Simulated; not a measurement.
## Two runs on Si

System: Si (Fd-3m, 2 atoms in the cell).
Method of run 1: Kohn-Sham DFT of a periodic cell, PBE0, built-in PAW, no spin polarisation.

The structure derives from a Materials Project entry. Text and figures count atoms from 1; the logs count them from 0 in places.

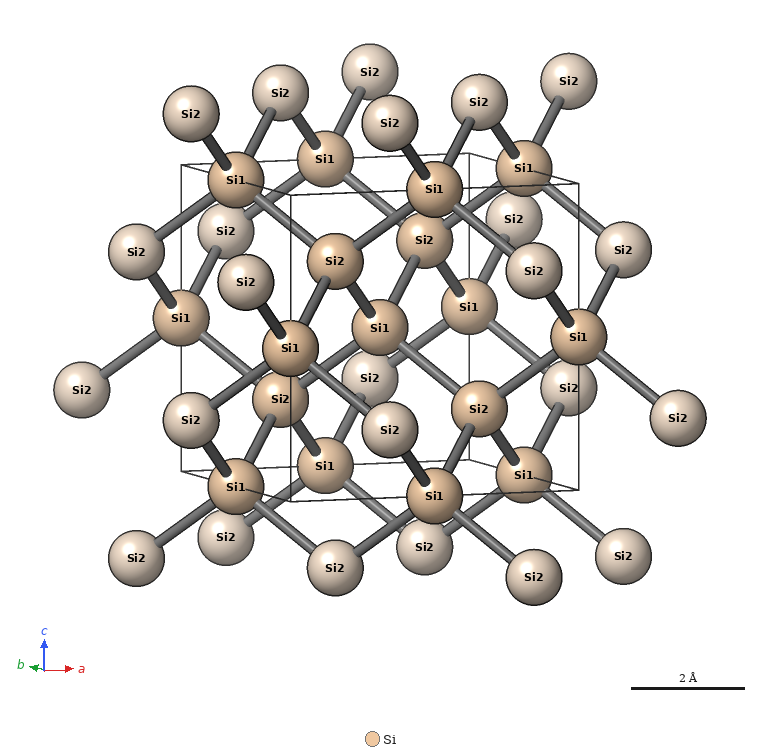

Figure 1. The structure as given in the input (ball-and-stick view of the cell 4 times as large as that of the calculation, set on its symmetry axes, seen slightly off an axis; neighbours outside the cell are drawn fainter; atoms are numbered from 1 in the order of the input).

**Input file, run 1**
```yaml
crystal:
  lattice:
    - [0.0, 2.7398772164, 2.7398772164]
    - [2.7398772164, 0.0, 2.7398772164]
    - [2.7398772164, 2.7398772164, 0.0]
  atoms:
    - { symbol: Si, position: [0.5, 0.5, 0.5] }
    - { symbol: Si, position: [0.75, 0.75, 0.75] }
hamiltonian:
  xc: pbe0
  pseudopotentials: { kind: paw }
kpoints:
  mp_grid: { grid: [6, 6, 6] }
scf:
  occupations: { method: fermi_dirac, width: 0.05 }
output:
  forces: true
  stress: true
  eigenvalues: true
```

Hardware: 1 × NVIDIA H100 80GB HBM3, 2 threads of AMD EPYC (Zen 3), 1656 GiB of memory available, shared host.

**Output, shortened to warnings, some set-up lines, iterations and results (run 1)**
```
Warning: output.stress: scf.convergence.dr2_threshold = 1e-7 eV (the SCF's general default) is looser than the 2e-10 eV advised for a printed stress (1e-10 eV for each atom of the cell: 2). What an SCF threshold leaves in a stress goes as its square root, and in the free energy as the threshold itself, and one threshold admits the most on a small cell: of the crystals measured, under no hybrid …
Warning: output.stress: scf.exx.energy_threshold = 1e-6 eV is looser than the 2e-8 eV advised for a stress under a hybrid functional (1e-8 eV for each atom of the cell: 2). Every SCF of the exchange loop can meet its threshold on dr2 while the loop round them stops early: no threshold on dr2 bounds what that leaves in the stress. Set scf.exx.energy_threshold to 2e-8 eV or tighter. The threshold …
Basis set: ecut = 420 eV, 821 PW (Γ), exchange–correlation on 54×54×54 points (8 copies of the dense FFT grid, shifted against one another)
Symmetry: 48 space group operations
k-points: 16 of 216
Initial density: superposition of atomic densities (neutral atoms: chi_scale 0, normalization atom), corrected by the library's trained network
[...]
SCF iter   1: F=—  HF=-1271.590936 eV  |F-HF|=—  |Δ(HF+E_count)|=         —  Δρ=8.92e-4  dr2=2.02e-4  ethr=1.77e-3  ⟨swp⟩=7.5  Hψ=644  notcnv=0
SCF iter   2: F=-1271.591165 eV  HF=-1271.591123 eV  |F-HF|=4.20e-5  |Δ(HF+E_count)|=   1.87e-4  Δρ=4.12e-4  dr2=3.65e-5  ethr=2.53e-6  ⟨swp⟩=4.6  Hψ=362  notcnv=0  defer=3
SCF 1 stopped early in 2 iterations: F = -1271.591165 eV  dr2 = 3.65e-5
SCF iter   1: F=—  HF=-1272.901023 eV  |F-HF|=—  |Δ(HF+E_count)|=         —  Δρ=2.79e-3  dr2=2.60e-3  ethr=4.56e-6  ⟨swp⟩=6.1  Hψ=626  notcnv=0
SCF iter   2: F=—  HF=-1272.899931 eV  |F-HF|=—  |Δ(HF+E_count)|=   1.09e-3  Δρ=1.28e-3  dr2=1.19e-3  ethr=4.56e-6  ⟨swp⟩=3.0  Hψ=255  notcnv=0
SCF iter   3: F=—  HF=-1272.904343 eV  |F-HF|=—  |Δ(HF+E_count)|=   4.41e-3  Δρ=6.01e-4  dr2=1.43e-4  ethr=4.56e-6  ⟨swp⟩=3.9  Hψ=277  notcnv=0
SCF iter   4: F=—  HF=-1272.904306 eV  |F-HF|=—  |Δ(HF+E_count)|=   3.71e-5  Δρ=7.42e-5  dr2=2.74e-5  ethr=2.03e-8  ⟨swp⟩=3.8  Hψ=567  notcnv=0
SCF iter   5: F=—  HF=-1272.904452 eV  |F-HF|=—  |Δ(HF+E_count)|=   1.45e-4  Δρ=1.26e-4  dr2=7.28e-6  ethr=1.65e-8  ⟨swp⟩=4.7  Hψ=343  notcnv=0
SCF iter   6: F=-1272.904449 eV  HF=-1272.904449 eV  |F-HF|=8.19e-12  |Δ(HF+E_count)|=   2.30e-6  Δρ=1.82e-6  dr2=1.29e-6  ethr=1.65e-8  ⟨swp⟩=3.0  Hψ=256  notcnv=0
SCF 2 stopped early in 6 iterations: F = -1272.904449 eV  dr2 = 1.29e-6
SCF iter   1: F=—  HF=-1272.904443 eV  |F-HF|=—  |Δ(HF+E_count)|=         —  Δρ=2.20e-5  dr2=2.09e-7  ethr=2.35e-7  ⟨swp⟩=3.8  Hψ=302  notcnv=0
SCF iter   2: F=—  HF=-1272.904443 eV  |F-HF|=—  |Δ(HF+E_count)|=   1.62e-7  Δρ=1.02e-5  dr2=3.93e-8  ethr=2.19e-9  ⟨swp⟩=3.9  Hψ=275  notcnv=0
SCF iter   3: F=-1272.904443 eV  HF=-1272.904443 eV  |F-HF|=3.05e-10  |Δ(HF+E_count)|=   9.29e-9  Δρ=4.17e-6  dr2=2.50e-9  ethr=3.55e-10  ⟨swp⟩=2.6  Hψ=209  notcnv=0  defer=1
SCF 3 converged in 3 iterations: F = -1272.904443 eV  dr2 = 2.50e-9
  Residual-converged pass: ⟨swp⟩=3.1  Hψ=258  notcnv=0  max |occ|·‖R‖ = 2.4e-6 eV (tolerance 2.4e-6 eV)  dr2=2.39e-9  dr2_onsite=1.33e-10  max |Δocc| = 3.5e-17
hybrid outer 2: dexx = +2.167e-7 eV, tail = 6.18e-9 eV, Δε = 9.68e-4 eV (about 4.40e-5 eV left of the loop's levels)
hybrid SCF converged: 2 outer / 9 inner (+2 warm-up), last move |dexx| = 2.17e-7 eV, tail = 6.18e-9 eV
Stability not checked: this state was not tested for a lower state beside it, because the functional holds exact exchange (a hybrid, or Hartree-Fock), whose exchange loop this test does not read (fock_operator; see scf.lower_state_search)
Free energy (F): -1272.904443 eV
Frozen-core exchange: fock
Harris-Foulkes:  -1272.904443 eV  (|F-HF|=3.05e-10)
Internal energy: -1272.904443 eV  (E = F + TS)
E sigma→0 (E₀):  -1272.904443 eV
Fermi energy:    6.242909 eV
--- Per-component energies (eV) ---
  E_band       = -2.277015
  E_kinetic    = 80.162024
  E_local      = -55.432198  (includes V_loc(G=0)·N_el)
  E_nonlocal   = 50.285348
  E_hartree    = 15.309000
  E_xc         = -85.292640
  E_vxc        = -72.637822  (∫ρ·V_xc dr)
  E_exx        = -14.326431  (= α·E_x^exact, valence–valence)
  E_paw        = -1037.010325  (= ΣΔE_a)
  E_vpaw       = -6.619579  (= ΣTr[D̂ρ^β])
  E_aug_tail   = 0.000013  (compensation charges beyond the density's cutoff)
  E_ewald      = -226.486009
  E_core_change = -0.113223  (= ΣΔE_core)
  E_smearing   = -0.000000  (= −TS)
  E_closure    = -0.000003  (closes the sum)
  Σ components = -1272.904443   (vs F -1272.904443, Δ=2.27e-13)
--- Forces (eV/Å), atoms counted from 1 ---
  atom   1  Si     0.00000000     0.00000000     0.00000000
  atom   2  Si     0.00000000     0.00000000     0.00000000
  max |Σ_I F_I| component: 7.40e-17 eV/Å
--- Stress (GPa, compression-positive) ---
       -2.197236      -0.000000       0.000000
       -0.000000      -2.197236      -0.000000
        0.000000      -0.000000      -2.197236
  P = ⅓ Tr σ = -2.1972 GPa (-21.972 kbar)
```

Run 2 used a changed input.

**The two runs side by side**

| quantity | run 1 | run 2 |
| --- | --- | --- |
| outcome | converged | converged |
| free energy per atom (eV) | −636.4522 | −636.2811 |
| gap on the mesh (eV) | 1.98 | 1.33 |
| pressure (GPa) | −2.20 | −2.02 |
| largest force (eV/Å) | 0.000 | 0.000 |
| SCF iterations | 11 | 9 |
| irreducible k-points | 16 | 16 |
| plane waves at Γ | 821 | 821 |
| wall time (shared host) | 32 s | 11 s |

What was changed in the input?

The change (lines with − go, lines with + come):
```diff
-  xc: pbe0
+  xc: hse06
```

The total energies belong to different methods, so their difference says nothing on which is more stable or more accurate. The gap on the mesh goes from 1.98 to 1.33 eV. The pressure goes from −2.20 to −2.02 GPa. The functional changes from PBE0 to HSE06. The SCF takes 9 iterations against 11. On the same kind of shared host run 2 took about 0.35 times as long.

**Output, shortened to warnings, some set-up lines, iterations and results (run 2)**
```
Warning: output.stress: scf.convergence.dr2_threshold = 1e-7 eV (the SCF's general default) is looser than the 2e-10 eV advised for a printed stress (1e-10 eV for each atom of the cell: 2). What an SCF threshold leaves in a stress goes as its square root, and in the free energy as the threshold itself, and one threshold admits the most on a small cell: of the crystals measured, under no hybrid …
Warning: output.stress: scf.exx.energy_threshold = 1e-6 eV is looser than the 2e-8 eV advised for a stress under a hybrid functional (1e-8 eV for each atom of the cell: 2). Every SCF of the exchange loop can meet its threshold on dr2 while the loop round them stops early: no threshold on dr2 bounds what that leaves in the stress. Set scf.exx.energy_threshold to 2e-8 eV or tighter. The threshold …
Basis set: ecut = 420 eV, 821 PW (Γ), exchange–correlation on 54×54×54 points (8 copies of the dense FFT grid, shifted against one another)
Symmetry: 48 space group operations
k-points: 16 of 216
Initial density: superposition of atomic densities (neutral atoms: chi_scale 0, normalization atom), corrected by the library's trained network
[...]
SCF iter   1: F=—  HF=-1271.590196 eV  |F-HF|=—  |Δ(HF+E_count)|=         —  Δρ=8.94e-4  dr2=2.06e-4  ethr=1.77e-3  ⟨swp⟩=7.5  Hψ=644  notcnv=0
SCF iter   2: F=-1271.590424 eV  HF=-1271.590382 eV  |F-HF|=4.18e-5  |Δ(HF+E_count)|=   1.85e-4  Δρ=4.12e-4  dr2=3.67e-5  ethr=2.57e-6  ⟨swp⟩=4.6  Hψ=362  notcnv=0  defer=3
SCF 1 stopped early in 2 iterations: F = -1271.590424 eV  dr2 = 3.67e-5
SCF iter   1: F=—  HF=-1272.560854 eV  |F-HF|=—  |Δ(HF+E_count)|=         —  Δρ=2.81e-3  dr2=2.62e-3  ethr=4.58e-6  ⟨swp⟩=6.1  Hψ=626  notcnv=0
SCF iter   2: F=—  HF=-1272.559738 eV  |F-HF|=—  |Δ(HF+E_count)|=   1.12e-3  Δρ=1.28e-3  dr2=7.58e-4  ethr=4.58e-6  ⟨swp⟩=3.0  Hψ=255  notcnv=0
SCF iter   3: F=—  HF=-1272.562181 eV  |F-HF|=—  |Δ(HF+E_count)|=   2.44e-3  Δρ=4.70e-4  dr2=7.18e-5  ethr=4.58e-6  ⟨swp⟩=3.5  Hψ=259  notcnv=0
SCF iter   4: F=—  HF=-1272.562160 eV  |F-HF|=—  |Δ(HF+E_count)|=   2.08e-5  Δρ=5.86e-5  dr2=7.03e-6  ethr=1.16e-8  ⟨swp⟩=3.9  Hψ=586  notcnv=0
SCF iter   5: F=-1272.562207 eV  HF=-1272.562208 eV  |F-HF|=1.02e-6  |Δ(HF+E_count)|=   4.78e-5  Δρ=7.54e-5  dr2=2.22e-6  ethr=9.74e-9  ⟨swp⟩=4.4  Hψ=329  notcnv=0
SCF 2 stopped early in 5 iterations: F = -1272.562207 eV  dr2 = 2.22e-6
SCF iter   1: F=—  HF=-1272.562197 eV  |F-HF|=—  |Δ(HF+E_count)|=         —  Δρ=1.44e-5  dr2=5.33e-8  ethr=3.64e-7  ⟨swp⟩=3.5  Hψ=285  notcnv=0
SCF iter   2: F=-1272.562197 eV  HF=-1272.562197 eV  |F-HF|=4.86e-10  |Δ(HF+E_count)|=   1.68e-8  Δρ=6.89e-6  dr2=8.41e-9  ethr=6.42e-10  ⟨swp⟩=3.9  Hψ=278  notcnv=0
SCF 3 converged in 2 iterations: F = -1272.562197 eV  dr2 = 8.41e-9
  Residual-converged pass: ⟨swp⟩=3.0  Hψ=235  notcnv=0  max |occ|·‖R‖ = 2.3e-6 eV (tolerance 2.4e-6 eV)  dr2=8.43e-9  dr2_onsite=1.34e-10  max |Δocc| = 6.4e-14
hybrid outer 2: dexx = +2.299e-8 eV, tail = 1.74e-8 eV, Δε = 9.55e-4 eV (about 1.06e-4 eV left of the loop's levels)
hybrid SCF converged: 2 outer / 7 inner (+2 warm-up), last move |dexx| = 2.30e-8 eV, tail = 1.74e-8 eV
Stability not checked: this state was not tested for a lower state beside it, because the functional holds exact exchange (a hybrid, or Hartree-Fock), whose exchange loop this test does not read (fock_operator; see scf.lower_state_search)
Free energy (F): -1272.562197 eV
Frozen-core exchange: fock
Harris-Foulkes:  -1272.562197 eV  (|F-HF|=4.86e-10)
Internal energy: -1272.562197 eV  (E = F + TS)
E sigma→0 (E₀):  -1272.562197 eV
Entropy (-TS):   -0.000000 eV (-0.000 meV/atom)
Fermi energy:    6.246855 eV
--- Per-component energies (eV) ---
  E_band       = 0.955767
  E_kinetic    = 80.138254
  E_local      = -55.409903  (includes V_loc(G=0)·N_el)
  E_nonlocal   = 50.292852
  E_hartree    = 15.289143
  E_xc         = -89.714718
  E_vxc        = -76.028427  (∫ρ·V_xc dr)
  E_exx        = -11.092247  (= α·E_x^exact, valence–valence)
  E_paw        = -1035.461349  (= ΣΔE_a)
  E_vpaw       = -6.430547  (= ΣTr[D̂ρ^β])
  E_aug_tail   = 0.000013  (compensation charges beyond the density's cutoff)
  E_ewald      = -226.486009
  E_core_change = -0.118233  (= ΣΔE_core)
  E_smearing   = -0.000000  (= −TS)
  E_closure    = 0.000000  (closes the sum)
  Σ components = -1272.562197   (vs F -1272.562197, Δ=0.00e0)
--- Forces (eV/Å), atoms counted from 1 ---
  atom   1  Si     0.00000000    -0.00000000     0.00000000
  atom   2  Si    -0.00000000    -0.00000000     0.00000000
  max |Σ_I F_I| component: 2.54e-17 eV/Å
--- Stress (GPa, compression-positive) ---
       -2.017657      -0.000000       0.000000
       -0.000000      -2.017657       0.000000
        0.000000       0.000000      -2.017657
  P = ⅓ Tr σ = -2.0177 GPa (-20.177 kbar)
```

For both runs: Warnings: the exchange loop's threshold is looser than advised for the stress; the SCF threshold is looser than advised for the printed stress.
